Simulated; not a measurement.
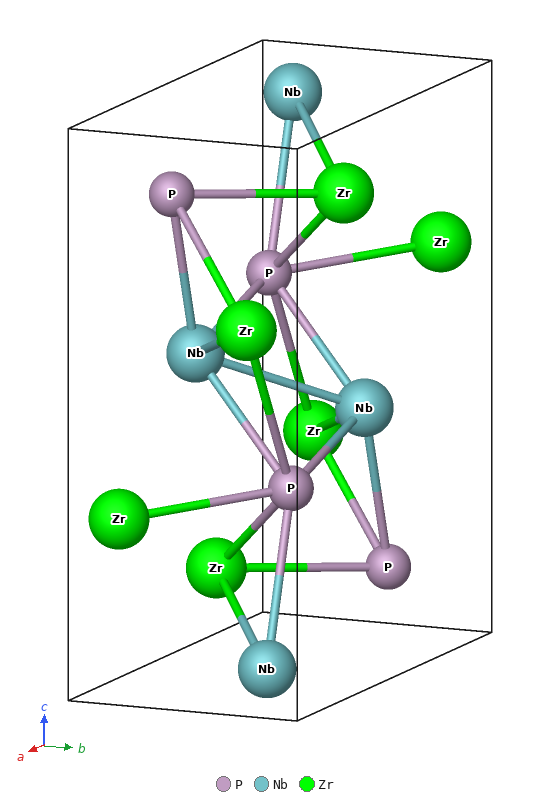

We look at a ball-and-stick model of the crystal slightly off an axis. Lines trace the edges of the simulation cell. Some neighbours outside the box are added.

```
CELL_PARAMETERS angstrom
6.96830 0.00000 0.00000
0.00000 3.61322 0.00000
0.00000 0.00000 8.43652
ATOMIC_POSITIONS crystal
P 0.26220 0.25000 0.64260
P 0.23780 0.75000 0.14260
P 0.76220 0.25000 0.85740
P 0.73780 0.75000 0.35740
Nb 0.13994 0.25000 0.93965
Nb 0.36006 0.75000 0.43965
Nb 0.63994 0.25000 0.56035
Nb 0.86006 0.75000 0.06035
Zr 0.03320 0.25000 0.33141
Zr 0.46680 0.75000 0.83141
Zr 0.53320 0.25000 0.16859
Zr 0.96680 0.75000 0.66859
```

Theory: DFT, PAW plane waves, r2SCAN. Numerical settings: a cutoff energy of 500 eV, a 5×9×4 mesh of k-points, Fermi-Dirac smearing of 0.1 eV, no spin polarisation.

How charged are the atoms, by the Bader scheme?

Zr +1.34 e; Nb +0.43 e; P -1.77 e.

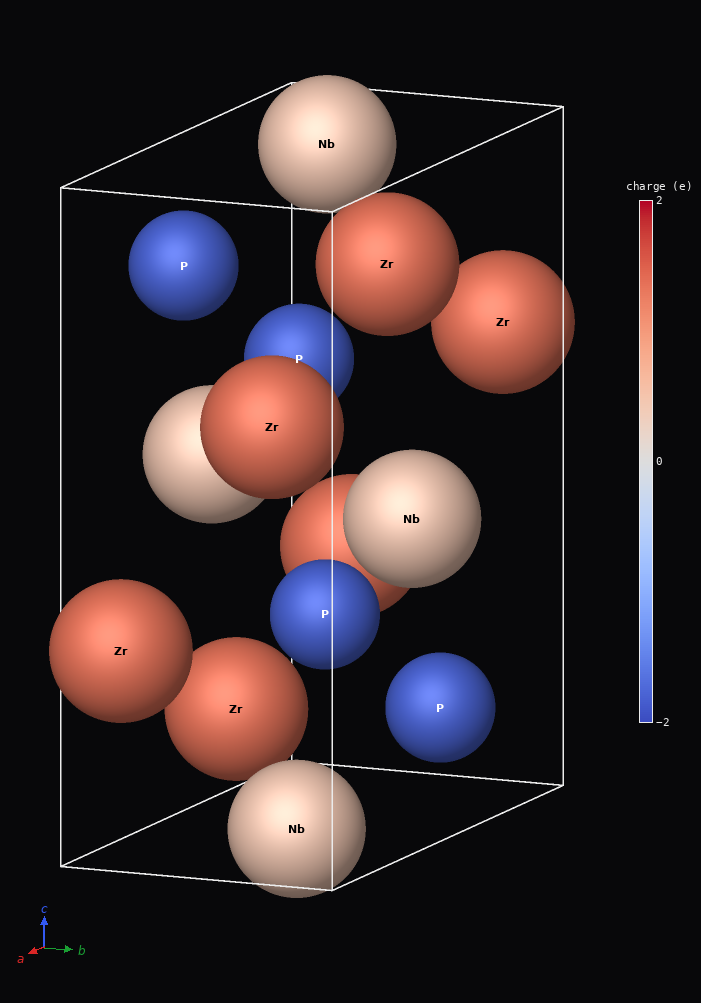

The atoms coloured by those charges.

The geometry is that of a structure as deposited in the Crystallography Open Database, scaled to 103.6 % of the listed volume, without relaxation. The program was used for an electronic-structure calculation on it.

At this level of theory the cell isn't at rest (stretched, at -6 GPa), so its distances can differ from those at equilibrium, the more so the softer the solid.

The run behind this (12 atoms in its input) took 4.3 min of wall time on one thread (processor not recorded). The program was a development build.
